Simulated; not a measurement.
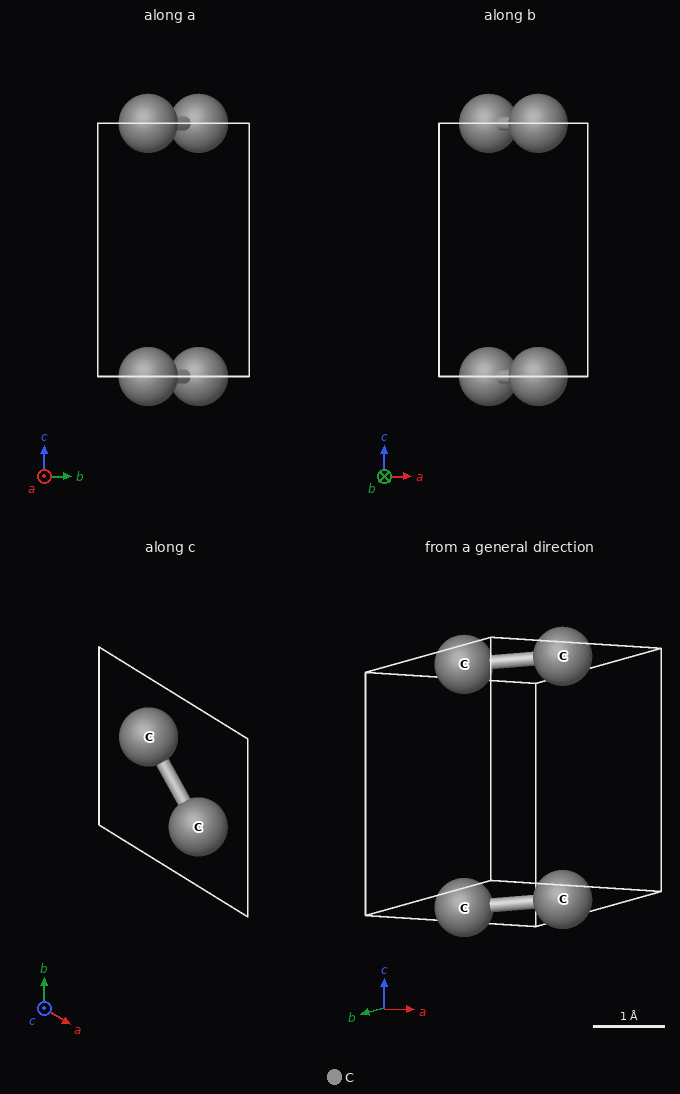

This ball-and-stick model is shown along the a axis, along the b axis, along the c axis and from a general direction. The lines enclose the unit cell; boundary atoms appear with their images.

Cell parameters: a = 2.465 Å, b = 2.508 Å, c = 3.567 Å, α = 90.00°, β = 90.00°, γ = 121.71°.

The bonds drawn are C–C up to 1.76 Å (cut-off distances).

Q: How many atoms are there in one cell?

A: 2 (carbon), counting shared atoms by their share.

Q: What kind of network do the bonds form?

A: The contacts within bonding distance build C layers parallel to (001).

Its origin is a structure listed in the Materials Project. The cell was then strained or its atoms displaced on purpose. An electronic-structure calculation with the program was run on it.

The PBE+D3(BJ) single point behind this (2 atoms in its input) needed 62 s of wall time on one thread of Arm Neoverse V1, with a peak memory of 1 GiB. The host was shared, and the program was a development build.
